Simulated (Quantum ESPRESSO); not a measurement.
**A series of single points on TiO2**

System: TiO2 (C2/m, 12 atoms in the cell).
Method: Kohn-Sham DFT of a periodic cell, PBE, PseudoDojo 0.4.1 SR PBE standard, no spin polarisation (Quantum ESPRESSO 7.5).

The 7 runs differ only in the geometry, by an even scaling of the cell at fixed fractional positions. The structure derives from a Materials Project entry.

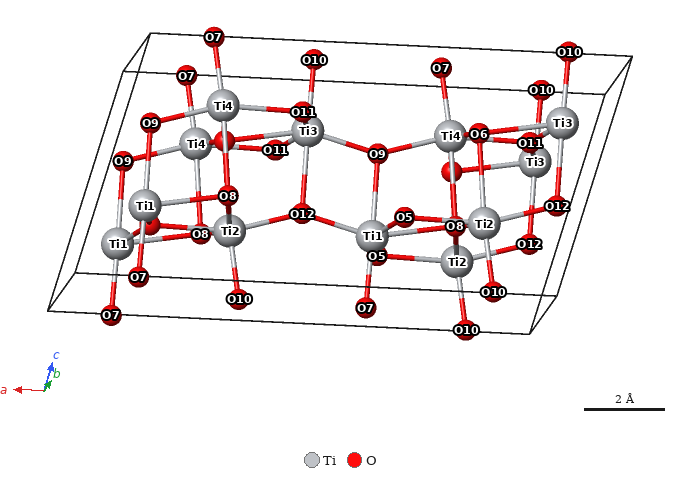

Figure 1. The structure of run 4 (ball-and-stick view of the cell 2 times as large as that of the calculation, set on its symmetry axes, seen at an oblique angle; atoms are numbered from 1 in the order of the input).

### Input of run 4
```
&CONTROL
  calculation = 'scf'
  prefix = 'pwscf'
  outdir = './tmp'
  pseudo_dir = './pseudo'
  tprnfor = .true.
  tstress = .true.
  disk_io = 'nowf'
/
&SYSTEM
  ibrav = 0
  nat = 12
  ntyp = 2
  ecutwfc = 84
  nbnd = 62
  occupations = 'smearing'
  smearing = 'fd'
  degauss = 0.00367493
/
&ELECTRONS
  conv_thr = 2.4d-09
  electron_maxstep = 120
  mixing_beta = 0.5
/
ATOMIC_SPECIES
Ti    47.8670 Ti.upf
O     15.9990 O.upf
CELL_PARAMETERS angstrom
   6.1535771931   -1.8834685000    0.0000000000
   6.1535771931    1.8834685000    0.0000000000
  -1.9283261078    0.0000000000    6.3289668713
ATOMIC_POSITIONS crystal
Ti     0.9000710000    0.9000710000    0.2896020000
Ti     0.1952860000    0.1952860000    0.2837620000
Ti     0.0999290000    0.0999290000    0.7103980000
Ti     0.8047140000    0.8047140000    0.7162380000
O      0.3619310000    0.3619310000    0.2933970000
O      0.2634885000    0.2634885000    0.6525000000
O      0.8671885000    0.8671885000    0.9952910000
O      0.7365115000    0.7365115000    0.3475000000
O      0.9416475000    0.9416475000    0.6300210000
O      0.1328115000    0.1328115000    0.0047090000
O      0.6380690000    0.6380690000    0.7066030000
O      0.0583525000    0.0583525000    0.3699790000
K_POINTS automatic
3 3 2 0 0 0
```

Command:
```bash
OMP_NUM_THREADS=1 pw.x -in pw.in > pw.out
```

Lattice vectors (Å) and fractional positions of run 4:
```
   6.153577   -1.883468    0.000000
   6.153577    1.883468    0.000000
  -1.928326    0.000000    6.328967
Ti  0.900071  0.900071  0.289602
Ti  0.195286  0.195286  0.283762
Ti  0.099929  0.099929  0.710398
Ti  0.804714  0.804714  0.716238
O   0.361931  0.361931  0.293397
O   0.263489  0.263489  0.652500
O   0.867189  0.867188  0.995291
O   0.736511  0.736511  0.347500
O   0.941648  0.941647  0.630021
O   0.132812  0.132811  0.004709
O   0.638069  0.638069  0.706603
O   0.058353  0.058352  0.369979
```

Run 3 differs from it as follows:
```diff
-   6.1535771931   -1.8834685000    0.0000000000
-   6.1535771931    1.8834685000    0.0000000000
-  -1.9283261078    0.0000000000    6.3289668713
+   6.1122767729   -1.8708273909    0.0000000000
+   6.1122767729    1.8708273909    0.0000000000
+  -1.9153839319    0.0000000000    6.2864893037
```

### Results, with one run withheld

```csv
run,volume per atom (Å³),"free energy per atom, from the lowest run given (meV)",pressure (GPa),gap on the mesh (eV)
1,11.492,21.30,11.63,3.00
2,11.737,7.30,6.71,2.92
3,11.981,?,?,?
4,12.226,0.00,−1.71,2.78
5,12.470,5.34,−5.30,2.71
6,12.715,15.88,−8.53,2.64
7,12.959,31.10,−11.44,2.58
```

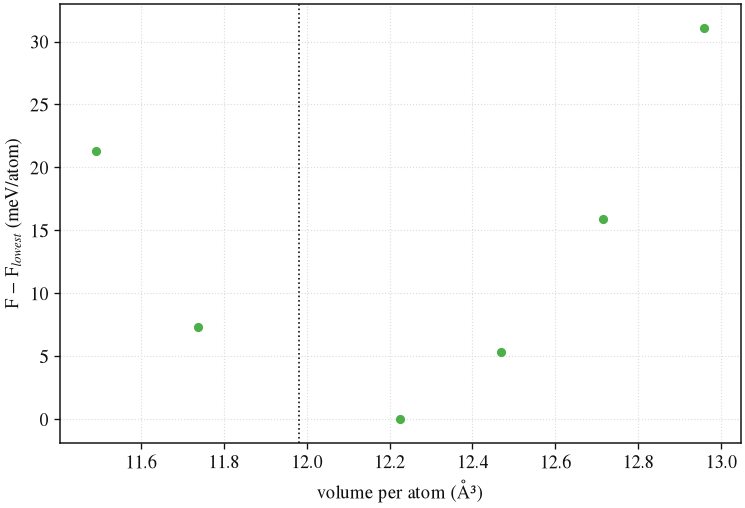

Figure 2. Free energy per atom of the runs given; the dotted line marks run 3.

Fit the runs given and predict run 3.

A cubic polynomial in V^(−2/3) (the Birch–Murnaghan form), fitted to the 6 runs given, misses them by at most 0.01 meV per atom. With x = V^(−2/3) − 0.18820 Å⁻², it reads F = 0.26159 − 1224.9 x + 4.639e+05 x² + 1.7945e+05 x³ (meV per atom). At run 3 it gives 0.46 meV per atom, and the run itself gives 0.44. The slope of the fit gives a pressure −dF/dV of 2.32 GPa there, and the run prints 2.27 GPa. The two needn't agree exactly: the fit is approximate, and the printed stress is taken on a finite basis. The fit has its minimum at 12.120 Å³ per atom, where V d²F/dV² gives 196 GPa. Cell shape and fractional positions are held, so this is the stiffness under even scaling; the relaxed bulk modulus wasn't computed. The gap on the mesh goes, without turning, from 3.00 eV in run 1 to 2.58 eV in run 7; run 3 has 2.85 eV. These are gaps of this functional on this mesh, which can miss the band edges; they aren't the measured gap.

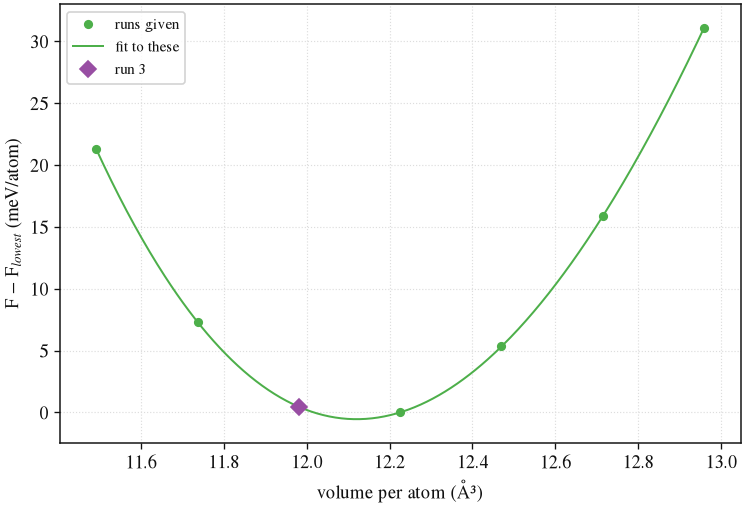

Figure 3. The fit and the withheld run.

### Some lines of the output (run 3)
```
[...]
     total energy              =    -740.87770931 Ry
     total energy              =    -740.87859600 Ry
     total energy              =    -740.87905064 Ry
     total energy              =    -740.87905164 Ry
     total energy              =    -740.87905314 Ry
     total energy              =    -740.87905498 Ry
     total energy              =    -740.87905484 Ry
     total energy              =    -740.87905496 Ry
     total energy              =    -740.87905497 Ry
     the Fermi energy is     7.7324 ev
!    total energy              =    -740.87905497 Ry
     The total energy is F=E-TS. E is the sum of the following terms:
     Computing stress (Cartesian axis) and pressure
          total   stress  (Ry/bohr**3)                   (kbar)     P=       22.74
```

Notes: Points of doubt noted for this run: coarse mesh.

Cost: 7 timed runs behind this (PBE single point; inputs of 12 atoms) took 4.6 to 5.4 min of wall time each (median 4.9 min), on one thread of Arm Neoverse V1. The hosts were shared with other jobs, which can slow a run.
